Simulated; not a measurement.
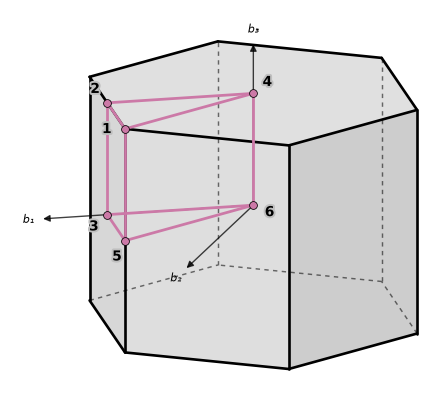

Crystal: SiO₂, a calculation's input that goes back to an entry of the Crystallography Open Database (an earlier step may have relaxed or displaced it). The first Brillouin zone of a primitive hexagonal lattice (hP; extended symbol hP2) is drawn with its special points numbered. The drawing is computed from the coordinates (standard cell, symmetry found to 0.002 Å).

a = 4.948 Å, b = 4.948 Å, c = 5.441 Å, α = 90.00°, β = 90.00°, γ = 120.00°.

Labels and path follow the convention of Hinuma et al. (2017), as computed by seekpath; the arrows show the directions of the reciprocal primitive vectors b₁, b₂, b₃, in which coordinates are given.

> Give the label and coordinates of each numbered point.

| no. | label | coordinates |
| --- | --- | --- |
| 1 | H | (1/3, 1/3, 1/2) |
| 2 | L | (1/2, 0, 1/2) |
| 3 | M | (1/2, 0, 0) |
| 4 | A | (0, 0, 1/2) |
| 5 | K | (1/3, 1/3, 0) |
| 6 | Γ | (0, 0, 0) |

The PBEsol single point behind this (9 atoms in its input) needed 4.3 s of wall time on 2 threads of Arm Neoverse V1, with a peak memory of 0.35 GiB. The host was shared, and the program was a development build.
